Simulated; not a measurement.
Here is a crystal structure:

```
Sr H I
1.0
     4.30281    0.00000    0.00000
     0.00000    4.30281    0.00000
     0.00000    0.00000    8.37464
Sr H I
2 2 2
Cartesian
  0.0000 2.1514 1.2991
  2.1514 0.0000 7.0755
  0.0000 0.0000 0.0000
  2.1514 2.1514 0.0000
  0.0000 2.1514 5.5921
  2.1514 0.0000 2.7825
```

Give a crystallographic description of this input.

It has the composition SrHI. Its lattice is primitive tetragonal, its space group P4/nmm (No. 129). Its structure type: PbFCl type. Counting shared atoms by their share gives 2 Sr, 2 H, 2 I, or 6 atoms.

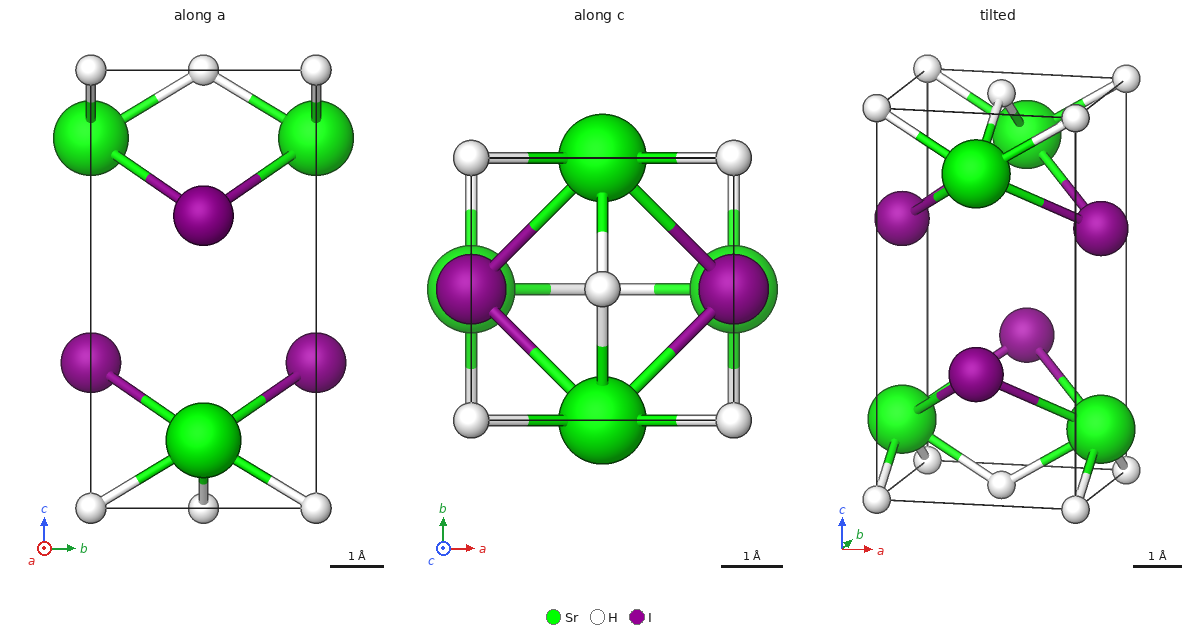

The crystal in a ball-and-stick representation, seen along the a axis, along the c axis and slightly off an axis. The parallelepiped is the conventional unit cell. Colours: strontium green, hydrogen white, iodine pink.

The structure comes from a structure as deposited in the Crystallography Open Database. Earlier steps of the study may have refined or changed the cell and positions. The program was used for an electronic-structure calculation on it.

At this level of theory the cell isn't at rest (compressed, at 5 GPa), so its distances can differ from those at equilibrium, the more so the softer the solid.

Run time: the run behind this (6 atoms in its input) needed 32 s of wall time on one NVIDIA H100 GPU, with 2 threads of AMD EPYC 7R13 (Zen 3). The host was shared, and the program was a development build.
